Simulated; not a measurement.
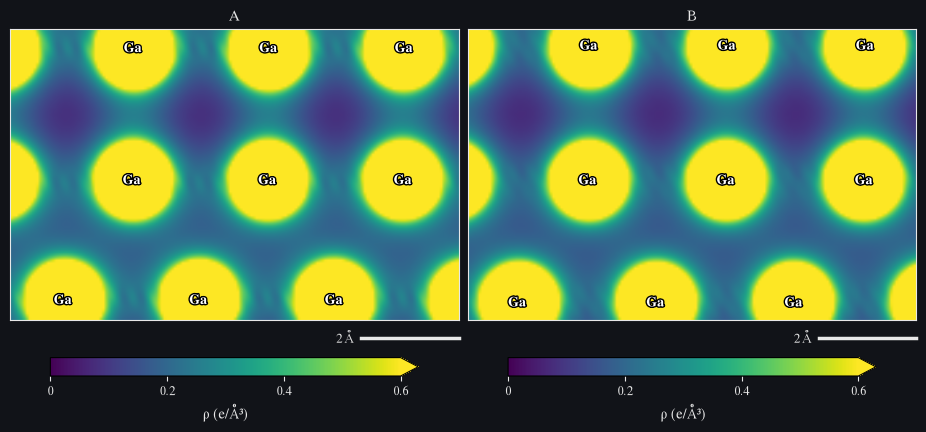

Ga. The valence pseudo-density of two cells that differ in size, on the (011̄) plane of each (indices in the axes of the calculation cell), at one length scale and on one colour scale; one has 18.2 and the other 19.3 Å³ an atom.

Theory: Kohn-Sham DFT of a periodic cell, PBE0, built-in PAW.

Core electrons are frozen (PAW), and the valence fields are smoothed inside the atomic spheres.

The larger cell:

```
Ga
1.0
     2.83291    0.00000    0.00000
     0.00000    3.34597    0.00000
    -1.36978    0.00000    4.06853
Ga
2
Direct
  0.13460 0.75000 0.77017
  0.86540 0.25000 0.22983
```

The smaller cell: a = 2.778 Å, b = 3.282 Å, c = 4.210 Å, α = 90.00°, β = 108.61°, γ = 90.00°.

Q: Which panel shows the smaller cell, and what does the compression change?

A: Panel A is the smaller cell, by 6 % in volume. From the larger cell to the smaller, the shortest Ga–Ga contact goes from 2.76 to 2.71 Å, and the density at its midpoint from 0.24 to 0.26 e/Å³; the pressure goes from −3.7 to −0.5 GPa.

Time and hardware: of two timed runs behind this (PBE0 single point; inputs of 2 atoms), the shorter took 57 s of wall time and the longer 59 s, on 2 threads of Intel Xeon at 2.5 GHz (Skylake/Cascade Lake). The hosts were shared, and the program was a development build.
